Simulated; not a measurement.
The structure in question:

```
Ge
1.0
     5.20009    0.00000    0.00000
     0.00000    5.20009    0.00000
     0.00000    0.00000    2.85435
Ge
4
Cartesian
  0.0000 0.0000 0.0000
  0.0000 2.6000 0.7136
  2.6000 2.6000 1.4272
  2.6000 0.0000 2.1408
```

### What does this file describe?

The element is germanium. The atoms follow space group I4_1/amd (No. 141); the Bravais lattice is body-centred tetragonal. The prototype is β-tin type. The cell holds four atoms. Each Ge has six Ge at 2.70 to 2.85 Å. The bonds build a three-dimensional framework.

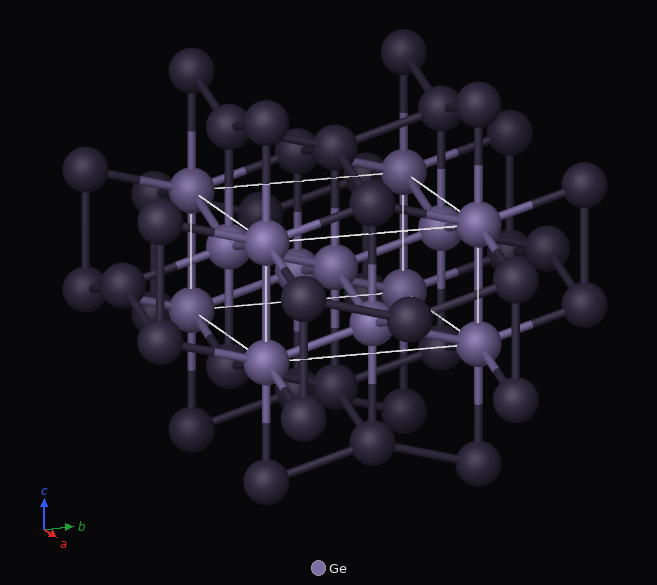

View slightly off an axis, drawn as a ball-and-stick model. Thin lines show the conventional unit cell, with boundary atoms drawn in all their periodic places. Periodic images bonded to atoms of the box are shown as well, in fainter colours. Colours: germanium purple.

Provenance: a structure listed in the Materials Project. The final geometry of a relaxation with the program, DFT PBE, scalar-relativistic, plane waves, PAW is shown.

Time and hardware: the PBE cell relaxation behind this (2 atoms in its input) took 2.9 min (wall time) on one thread (processor not recorded). The program was a development build.
